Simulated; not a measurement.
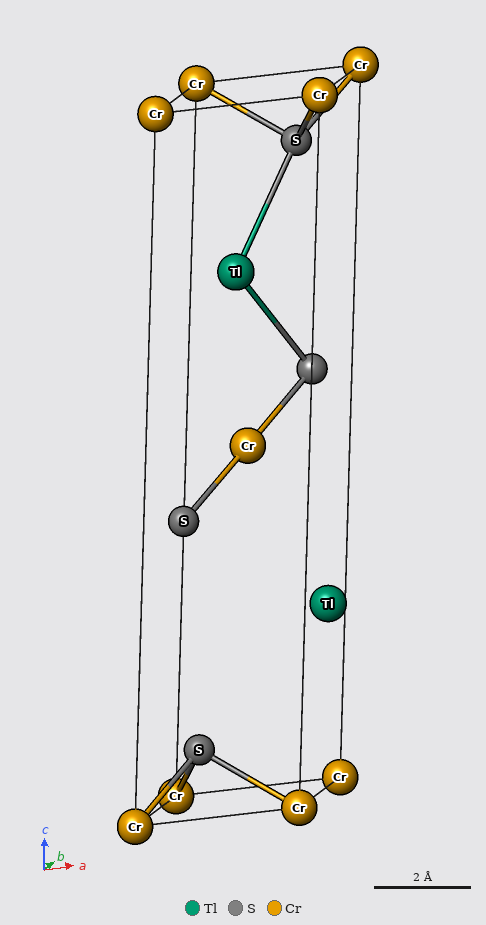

Shown here is a ball-and-stick view of the crystal, taken slightly off an axis. The lines enclose the cell (the run's own, in a reduced setting); boundary atoms appear with their images.

```
CELL_PARAMETERS angstrom
-3.57454 0.00000 0.00000
-1.78727 -3.09564 0.00000
-1.78727 -1.03188 14.76426
ATOMIC_POSITIONS crystal
Tl 0.91691 0.91691 0.24927
Tl 0.41691 0.41691 0.74927
S 0.80455 0.80455 0.58634
S 0.30455 0.30455 0.08634
Cr 0.00008 0.00008 0.99977
Cr 0.50008 0.50008 0.49977
S 0.69511 0.69511 0.91466
S 0.19511 0.19511 0.41466
```

Method used: DFT, PAW plane waves, PBE. It ran with an energy cutoff of 420 eV, k-points about 0.34 Å⁻¹ apart, Gaussian smearing of 0.05 eV, collinear spins.

Q: What does the calculation find for the magnetism?

A: In the lowest state found: ferromagnetic (within this cell). Site moments: 2 Cr +2.7 μB. The net spin moment of the whole cell is 6.0 μB, including what lies between the atoms and on sites without an arrow.

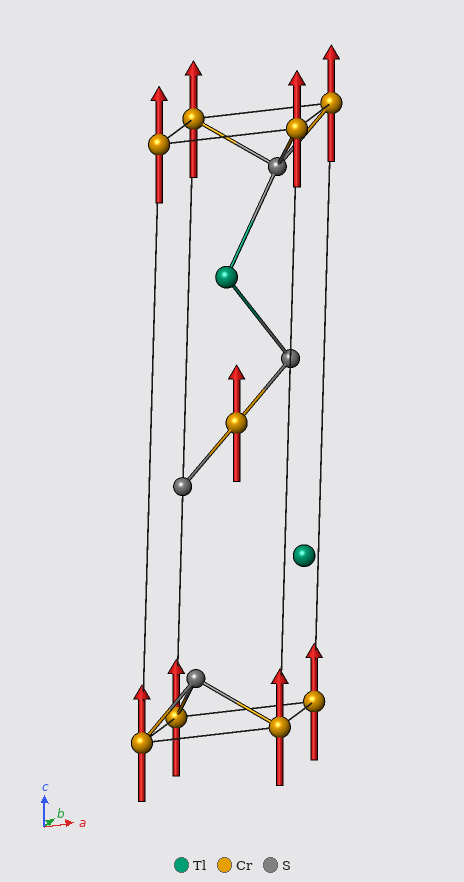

Arrows are the site magnetic moments above 0.25 μB (those induced on non-metal atoms are left out); longer means larger, and red and blue are up and down (without spin-orbit coupling the axis itself is arbitrary).

The starting point was a structure as deposited in the Crystallography Open Database, scaled to 103.1 % of the listed volume. The atoms were relaxed in a fixed cell with the program, DFT, PAW plane waves, PBE.

The run behind this (8 atoms in its input) took 2.7 min of wall time on 2 threads of Arm Neoverse V2, with a peak memory of 1.5 GiB. Launch command: `dft run input.yaml --threads 2 --pin off --max-ram 4096MiB --backend cpu --events-out ev --progress --plain --runs-dir out`. The host was shared, and the program was a development build.
